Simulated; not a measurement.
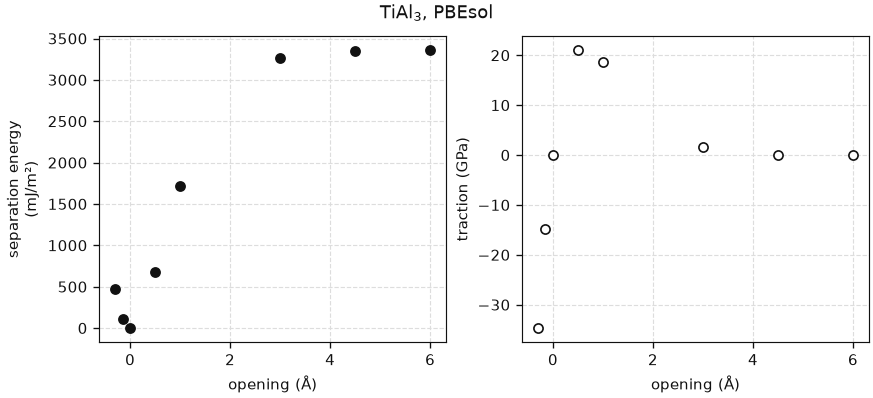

The picture above shows the separation energy and traction against opening for TiAl₃, space group Pm-3m (No. 221).

Starting cell:
```yaml
crystal:
  lattice:
    - [0.00000, -3.94834, 0.00000]
    - [0.00000, 0.00000, -3.94834]
    - [11.84503, 0.00000, 0.00000]
  atoms:
    - { symbol: Ti, position: [0.00000, 0.00000, 0.24998] }
    - { symbol: Ti, position: [0.00000, 0.00000, 0.58332] }
    - { symbol: Ti, position: [0.00000, 0.00000, 0.91665] }
    - { symbol: Al, position: [0.50000, 0.00000, 0.08332] }
    - { symbol: Al, position: [0.50000, 0.00000, 0.41665] }
    - { symbol: Al, position: [0.50000, 0.00000, 0.74998] }
    - { symbol: Al, position: [0.00000, 0.50000, 0.08332] }
    - { symbol: Al, position: [0.00000, 0.50000, 0.41665] }
    - { symbol: Al, position: [0.00000, 0.50000, 0.74998] }
    - { symbol: Al, position: [0.50000, 0.50000, 0.91665] }
    - { symbol: Al, position: [0.50000, 0.50000, 0.24998] }
    - { symbol: Al, position: [0.50000, 0.50000, 0.58332] }
```

Calculation: rigid opening of a crystal across a plane by lengthening cell vector c along the normal, one cut a cell, unrelaxed, by plane-wave density functional theory with PAW datasets, free energies less that of the undisturbed cell; scalar-relativistic. Level: PBEsol, no spin polarisation.

```csv
setting,value
wave cutoff,420 eV
k mesh,12×12×4
occupations,Gaussian
smearing width,0.15 eV
k shift,"(0, 0, 0) (mesh steps)"
start,relaxed
height of the cut,0 (fraction of cell vector c)
```

The points at opening 0.25 Å, 0.75 Å, 1.50 Å and 2.00 Å are left out of the plot. What values does the calculation give there?

```tsv
opening (Å)	separation energy (mJ/m²)	traction (GPa)
0.25	209.3	14.95
0.75	1215.1	21.59
1.50	2460.7	11.46
2.00	2906.8	6.60
```

Run times: 12 of the runs behind this (PBEsol single point; inputs of 12 atoms) needed 29 to 61 s of wall time each (median 35 s), on 2 threads of Arm Neoverse V2. Launch command: `dft run input.yaml --threads 2 --pin off --max-ram 5120MiB --backend cpu --events-out ev --progress --plain --runs-dir out`. The hosts were shared, so the times are rough. The program was a development build.
